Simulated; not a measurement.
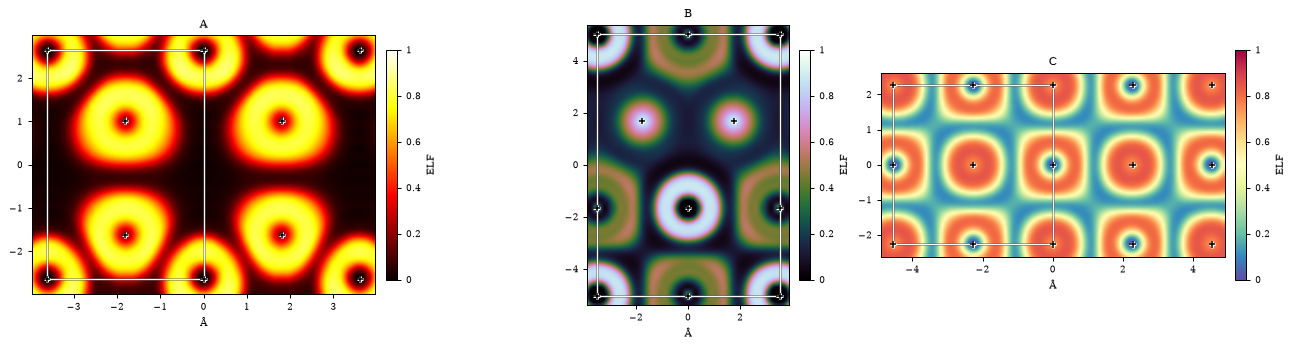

The electron localisation function of 3 systems, each on a plane through atoms (crosses mark nuclei in the plane).

All numbers below come from DFT PBE, scalar-relativistic, plane waves, PAW.

System 1: BaAgBi, the (110) plane of the conventional cell. Space group P6₃/mmc.

```
Ba Ag Bi
1.0
     5.80992    0.00000    0.00000
    -2.90496    5.03154    0.00000
     0.00000    0.00000    7.02956
Ba Ag Bi
2 2 2
Direct
  0.33333 0.66667 0.25000
  0.66667 0.33333 0.75000
  0.00000 0.00000 0.00000
  0.00000 0.00000 0.50000
  0.33333 0.66667 0.75000
  0.66667 0.33333 0.25000
```

System 2: ZrO$_{2}$, the (100) plane of the conventional cell. Space group P4₂/nmc.

System 3: HfN, the (010) plane of the conventional cell. Space group Fm-3m; computed without spin polarisation.

```xyz
8
Lattice="4.5478 0.0000 0.0000 0.0000 4.5478 0.0000 0.0000 0.0000 4.5478" Properties=species:S:1:pos:R:3 pbc="T T T"
Hf    0.0000    0.0000    0.0000
Hf    2.2739    2.2739    0.0000
Hf    2.2739    0.0000    2.2739
Hf    0.0000    2.2739    2.2739
N     2.2739    0.0000    0.0000
N     0.0000    2.2739    0.0000
N     0.0000    0.0000    2.2739
N     2.2739    2.2739    2.2739
```

Which map belongs to which system?

Panel A is system 2, ZrO$_{2}$: the plane holds Zr and O. Zr–O (2.08 Å): the ELF peaks at about 0.85 in the valence shell of O, 0.6 Å from its nucleus, and drops to about 0.25 between the two atoms: no localised pair shows between them. Panel B is system 1, BaAgBi: the plane holds Ba, Ag and Bi. Ba–Bi (3.35 Å): the ELF is about 0.15 at the midpoint; no localised pair shows between them. Panel C is system 3, HfN: the plane holds Hf and N. Hf–N (2.27 Å): the ELF peaks at about 0.80 in the valence shell of N, 0.7 Å from its nucleus, and is about 0.15 at the midpoint (no shared electron pair shows on this line).

Time and hardware: 3 timed runs behind this (PBE single point; inputs of 2 to 6 atoms) took 19 s to 2.4 min of wall time each, on one thread of Arm Neoverse V2. Launch command: `dft run input.yaml --threads 1 --pin off --max-ram 2560MiB --backend cpu --events-out ev --progress --plain --runs-dir out`. The hosts were shared, so the times are rough. The program was a development build.
